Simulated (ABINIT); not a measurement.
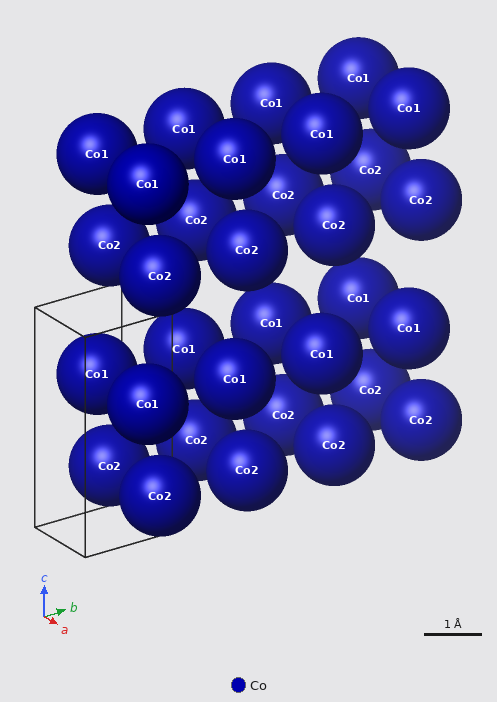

*The input geometry (spheres-only view of the cell of the calculation, repeated 2 × 4 × 2, seen slightly off an axis; atoms are numbered from 1 in the order of the input). An atom can appear more than once, as a periodic image.*

Single-point calculation, with input and output: Co (part 1 of 2)

The run: single-point calculation of Co (2 atoms in the cell). Method and program: Kohn-Sham DFT of a periodic cell, PBE, JTH PAW PBE v2.0, spin-polarised (ABINIT 10.8.3).

The structure derives from a Materials Project entry.

### What the program printed
```
.Version 10.8.3 of ABINIT
 Symmetries : space group P-6 m 2 (#187); Bravais hP (primitive hexag.)
================================================================================
 Values of the parameters that define the memory need of the present run
     intxc =       0    ionmov =       0      iscf =      17    lmnmax =      18
     lnmax =       6     mgfft =      36  mpssoang =       3    mqgrid =    3001
     natom =       2  nloc_mem =       2    nspden =       2   nspinor =       1
    nsppol =       2      nsym =      12    n1xccc =       1    ntypat =       1
    occopt =       3   xclevel =       2
       mpw =         929          nfft =       20736          nkpt =          76
 PAW method is used; the additional fine FFT grid is defined by:
   mgfftf=        48    nfftf =     43200
================================================================================
================================================================================

--------------------------------------------------------------------------------
------------- Echo of variables that govern the present computation ------------
--------------------------------------------------------------------------------
 -outvars: echo values of preprocessed input variables --------
            acell      4.6714027971E+00  4.6714027971E+00  7.5988610189E+00 Bohr
              amu      5.89332000E+01
             ecut      2.60000000E+01 Hartree
           enunit           1
                       outvar_i_n : Printing only first  50 k-points.
              ixc          11
                       outvar_i_n : Printing only first  50 k-points.
         kptrlatt       12    0    0      0   12    0      0    0    7
          kptrlen      5.31920271E+01
            natom           2
            nband          22
            ngfft          24      24      36
          ngfftdg          30      30      48
             nkpt          76
           nspden           2
           nsppol           2
            nstep         100
             nsym          12
           ntypat           1
                       prtocc : prtvol=0, do not print more k-points.
                       1.000000  1.000000  1.000000  1.000000  1.000000  1.000000
                       1.000000  1.000000  1.000000  1.000000  1.000000  1.000000
                       1.000000  1.000000  1.000000  1.000000  1.000000  0.000000
                       0.000000  0.000000  0.000000  0.000000
                       1.000000  1.000000  1.000000  1.000000  1.000000  1.000000
                       1.000000  1.000000  1.000000  1.000000  1.000000  1.000000
                       1.000000  1.000000  1.000000  1.000000  1.000000  0.000000
                       0.000000  0.000000  0.000000  0.000000
                       1.000000  1.000000  1.000000  1.000000  1.000000  1.000000
                       1.000000  1.000000  1.000000  1.000000  1.000000  1.000000
                       1.000000  1.000000  1.000000  1.000000  1.000000  0.000000
                       0.000000  0.000000  0.000000  0.000000
                       1.000000  1.000000  1.000000  1.000000  1.000000  1.000000
                       1.000000  1.000000  1.000000  1.000000  1.000000  1.000000
                       1.000000  1.000000  1.000000  1.000000  1.000000  0.000000
                       0.000000  0.000000  0.000000  0.000000
                       1.000000  1.000000  1.000000  1.000000  1.000000  1.000000
                       1.000000  1.000000  1.000000  1.000000  1.000000  1.000000
                       1.000000  1.000000  1.000000  1.000000  1.000000  0.000000
                       0.000000  0.000000  0.000000  0.000000
                       1.000000  1.000000  1.000000  1.000000  1.000000  1.000000
                       1.000000  1.000000  1.000000  1.000000  1.000000  1.000000
                       1.000000  1.000000  1.000000  1.000000  1.000000  0.000000
                       0.000000  0.000000  0.000000  0.000000
                       1.000000  1.000000  1.000000  1.000000  1.000000  1.000000
                       1.000000  1.000000  1.000000  1.000000  1.000000  1.000000
                       1.000000  1.000000  1.000000  1.000000  1.000000  0.000000
                       0.000000  0.000000  0.000000  0.000000
                       1.000000  1.000000  1.000000  1.000000  1.000000  1.000000
                       1.000000  1.000000  1.000000  1.000000  1.000000  1.000000
                       1.000000  1.000000  1.000000  1.000000  1.000000  0.000000
                       0.000000  0.000000  0.000000  0.000000
                       1.000000  1.000000  1.000000  1.000000  1.000000  1.000000
                       1.000000  1.000000  1.000000  1.000000  1.000000  1.000000
                       1.000000  1.000000  1.000000  1.000000  1.000000  0.000000
                       0.000000  0.000000  0.000000  0.000000
                       1.000000  1.000000  1.000000  1.000000  1.000000  1.000000
                       1.000000  1.000000  1.000000  1.000000  1.000000  1.000000
                       1.000000  1.000000  1.000000  1.000000  1.000000  0.000000
                       0.000000  0.000000  0.000000  0.000000
                       1.000000  1.000000  1.000000  1.000000  1.000000  1.000000
                       1.000000  1.000000  1.000000  1.000000  1.000000  1.000000
                       1.000000  1.000000  1.000000  1.000000  1.000000  0.000000
                       0.000000  0.000000  0.000000  0.000000
                       1.000000  1.000000  1.000000  1.000000  1.000000  1.000000
                       1.000000  1.000000  1.000000  1.000000  1.000000  1.000000
                       1.000000  1.000000  1.000000  1.000000  1.000000  0.000000
                       0.000000  0.000000  0.000000  0.000000
                       1.000000  1.000000  1.000000  1.000000  1.000000  1.000000
                       1.000000  1.000000  1.000000  1.000000  1.000000  1.000000
                       1.000000  1.000000  1.000000  1.000000  1.000000  0.000000
                       0.000000  0.000000  0.000000  0.000000
                       1.000000  1.000000  1.000000  1.000000  1.000000  1.000000
                       1.000000  1.000000  1.000000  1.000000  1.000000  1.000000
                       1.000000  1.000000  1.000000  1.000000  1.000000  0.000000
                       0.000000  0.000000  0.000000  0.000000
                       1.000000  1.000000  1.000000  1.000000  1.000000  1.000000
                       1.000000  1.000000  1.000000  1.000000  1.000000  1.000000
                       1.000000  1.000000  1.000000  1.000000  1.000000  0.000000
                       0.000000  0.000000  0.000000  0.000000
                       1.000000  1.000000  1.000000  1.000000  1.000000  1.000000
                       1.000000  1.000000  1.000000  1.000000  1.000000  1.000000
                       1.000000  1.000000  1.000000  1.000000  1.000000  0.000000
                       0.000000  0.000000  0.000000  0.000000
                       1.000000  1.000000  1.000000  1.000000  1.000000  1.000000
                       1.000000  1.000000  1.000000  1.000000  1.000000  1.000000
                       1.000000  1.000000  1.000000  1.000000  1.000000  0.000000
                       0.000000  0.000000  0.000000  0.000000
                       1.000000  1.000000  1.000000  1.000000  1.000000  1.000000
                       1.000000  1.000000  1.000000  1.000000  1.000000  1.000000
                       1.000000  1.000000  1.000000  1.000000  1.000000  0.000000
                       0.000000  0.000000  0.000000  0.000000
                       1.000000  1.000000  1.000000  1.000000  1.000000  1.000000
                       1.000000  1.000000  1.000000  1.000000  1.000000  1.000000
                       1.000000  1.000000  1.000000  1.000000  1.000000  0.000000
                       0.000000  0.000000  0.000000  0.000000
                       1.000000  1.000000  1.000000  1.000000  1.000000  1.000000
                       1.000000  1.000000  1.000000  1.000000  1.000000  1.000000
                       1.000000  1.000000  1.000000  1.000000  1.000000  0.000000
                       0.000000  0.000000  0.000000  0.000000
                       1.000000  1.000000  1.000000  1.000000  1.000000  1.000000
                       1.000000  1.000000  1.000000  1.000000  1.000000  1.000000
                       1.000000  1.000000  1.000000  1.000000  1.000000  0.000000
                       0.000000  0.000000  0.000000  0.000000
                       1.000000  1.000000  1.000000  1.000000  1.000000  1.000000
                       1.000000  1.000000  1.000000  1.000000  1.000000  1.000000
                       1.000000  1.000000  1.000000  1.000000  1.000000  0.000000
                       0.000000  0.000000  0.000000  0.000000
                       1.000000  1.000000  1.000000  1.000000  1.000000  1.000000
                       1.000000  1.000000  1.000000  1.000000  1.000000  1.000000
                       1.000000  1.000000  1.000000  1.000000  1.000000  0.000000
                       0.000000  0.000000  0.000000  0.000000
                       1.000000  1.000000  1.000000  1.000000  1.000000  1.000000
                       1.000000  1.000000  1.000000  1.000000  1.000000  1.000000
                       1.000000  1.000000  1.000000  1.000000  1.000000  0.000000
                       0.000000  0.000000  0.000000  0.000000
                       1.000000  1.000000  1.000000  1.000000  1.000000  1.000000
                       1.000000  1.000000  1.000000  1.000000  1.000000  1.000000
                       1.000000  1.000000  1.000000  1.000000  1.000000  0.000000
                       0.000000  0.000000  0.000000  0.000000
                       1.000000  1.000000  1.000000  1.000000  1.000000  1.000000
                       1.000000  1.000000  1.000000  1.000000  1.000000  1.000000
                       1.000000  1.000000  1.000000  1.000000  1.000000  0.000000
                       0.000000  0.000000  0.000000  0.000000
                       1.000000  1.000000  1.000000  1.000000  1.000000  1.000000
                       1.000000  1.000000  1.000000  1.000000  1.000000  1.000000
                       1.000000  1.000000  1.000000  1.000000  1.000000  0.000000
                       0.000000  0.000000  0.000000  0.000000
                       1.000000  1.000000  1.000000  1.000000  1.000000  1.000000
                       1.000000  1.000000  1.000000  1.000000  1.000000  1.000000
                       1.000000  1.000000  1.000000  1.000000  1.000000  0.000000
                       0.000000  0.000000  0.000000  0.000000
                       1.000000  1.000000  1.000000  1.000000  1.000000  1.000000
                       1.000000  1.000000  1.000000  1.000000  1.000000  1.000000
                       1.000000  1.000000  1.000000  1.000000  1.000000  0.000000
                       0.000000  0.000000  0.000000  0.000000
                       1.000000  1.000000  1.000000  1.000000  1.000000  1.000000
                       1.000000  1.000000  1.000000  1.000000  1.000000  1.000000
                       1.000000  1.000000  1.000000  1.000000  1.000000  0.000000
                       0.000000  0.000000  0.000000  0.000000
                       1.000000  1.000000  1.000000  1.000000  1.000000  1.000000
                       1.000000  1.000000  1.000000  1.000000  1.000000  1.000000
                       1.000000  1.000000  1.000000  1.000000  1.000000  0.000000
                       0.000000  0.000000  0.000000  0.000000
                       1.000000  1.000000  1.000000  1.000000  1.000000  1.000000
                       1.000000  1.000000  1.000000  1.000000  1.000000  1.000000
                       1.000000  1.000000  1.000000  1.000000  1.000000  0.000000
                       0.000000  0.000000  0.000000  0.000000
                       1.000000  1.000000  1.000000  1.000000  1.000000  1.000000
                       1.000000  1.000000  1.000000  1.000000  1.000000  1.000000
                       1.000000  1.000000  1.000000  1.000000  1.000000  0.000000
                       0.000000  0.000000  0.000000  0.000000
                       1.000000  1.000000  1.000000  1.000000  1.000000  1.000000
                       1.000000  1.000000  1.000000  1.000000  1.000000  1.000000
                       1.000000  1.000000  1.000000  1.000000  1.000000  0.000000
                       0.000000  0.000000  0.000000  0.000000
                       1.000000  1.000000  1.000000  1.000000  1.000000  1.000000
                       1.000000  1.000000  1.000000  1.000000  1.000000  1.000000
                       1.000000  1.000000  1.000000  1.000000  1.000000  0.000000
                       0.000000  0.000000  0.000000  0.000000
                       1.000000  1.000000  1.000000  1.000000  1.000000  1.000000
                       1.000000  1.000000  1.000000  1.000000  1.000000  1.000000
                       1.000000  1.000000  1.000000  1.000000  1.000000  0.000000
                       0.000000  0.000000  0.000000  0.000000
                       1.000000  1.000000  1.000000  1.000000  1.000000  1.000000
                       1.000000  1.000000  1.000000  1.000000  1.000000  1.000000
                       1.000000  1.000000  1.000000  1.000000  1.000000  0.000000
                       0.000000  0.000000  0.000000  0.000000
                       1.000000  1.000000  1.000000  1.000000  1.000000  1.000000
                       1.000000  1.000000  1.000000  1.000000  1.000000  1.000000
                       1.000000  1.000000  1.000000  1.000000  1.000000  0.000000
                       0.000000  0.000000  0.000000  0.000000
                       1.000000  1.000000  1.000000  1.000000  1.000000  1.000000
                       1.000000  1.000000  1.000000  1.000000  1.000000  1.000000
                       1.000000  1.000000  1.000000  1.000000  1.000000  0.000000
                       0.000000  0.000000  0.000000  0.000000
                       1.000000  1.000000  1.000000  1.000000  1.000000  1.000000
                       1.000000  1.000000  1.000000  1.000000  1.000000  1.000000
                       1.000000  1.000000  1.000000  1.000000  1.000000  0.000000
                       0.000000  0.000000  0.000000  0.000000
                       1.000000  1.000000  1.000000  1.000000  1.000000  1.000000
                       1.000000  1.000000  1.000000  1.000000  1.000000  1.000000
                       1.000000  1.000000  1.000000  1.000000  1.000000  0.000000
                       0.000000  0.000000  0.000000  0.000000
                       1.000000  1.000000  1.000000  1.000000  1.000000  1.000000
                       1.000000  1.000000  1.000000  1.000000  1.000000  1.000000
                       1.000000  1.000000  1.000000  1.000000  1.000000  0.000000
                       0.000000  0.000000  0.000000  0.000000
                       1.000000  1.000000  1.000000  1.000000  1.000000  1.000000
                       1.000000  1.000000  1.000000  1.000000  1.000000  1.000000
                       1.000000  1.000000  1.000000  1.000000  1.000000  0.000000
                       0.000000  0.000000  0.000000  0.000000
                       1.000000  1.000000  1.000000  1.000000  1.000000  1.000000
                       1.000000  1.000000  1.000000  1.000000  1.000000  1.000000
                       1.000000  1.000000  1.000000  1.000000  1.000000  0.000000
                       0.000000  0.000000  0.000000  0.000000
                       1.000000  1.000000  1.000000  1.000000  1.000000  1.000000
                       1.000000  1.000000  1.000000  1.000000  1.000000  1.000000
                       1.000000  1.000000  1.000000  1.000000  1.000000  0.000000
                       0.000000  0.000000  0.000000  0.000000
                       1.000000  1.000000  1.000000  1.000000  1.000000  1.000000
                       1.000000  1.000000  1.000000  1.000000  1.000000  1.000000
                       1.000000  1.000000  1.000000  1.000000  1.000000  0.000000
                       0.000000  0.000000  0.000000  0.000000
                       1.000000  1.000000  1.000000  1.000000  1.000000  1.000000
                       1.000000  1.000000  1.000000  1.000000  1.000000  1.000000
                       1.000000  1.000000  1.000000  1.000000  1.000000  0.000000
                       0.000000  0.000000  0.000000  0.000000
                       1.000000  1.000000  1.000000  1.000000  1.000000  1.000000
                       1.000000  1.000000  1.000000  1.000000  1.000000  1.000000
                       1.000000  1.000000  1.000000  1.000000  1.000000  0.000000
                       0.000000  0.000000  0.000000  0.000000
                       1.000000  1.000000  1.000000  1.000000  1.000000  1.000000
                       1.000000  1.000000  1.000000  1.000000  1.000000  1.000000
                       1.000000  1.000000  1.000000  1.000000  1.000000  0.000000
                       0.000000  0.000000  0.000000  0.000000
                       1.000000  1.000000  1.000000  1.000000  1.000000  1.000000
                       1.000000  1.000000  1.000000  1.000000  1.000000  1.000000
                       1.000000  1.000000  1.000000  1.000000  1.000000  0.000000
                       0.000000  0.000000  0.000000  0.000000
                       prtocc : prtvol=0, do not print more k-points.
           occopt           3
```

The command was `abinit run.abi > log 2>&1`.
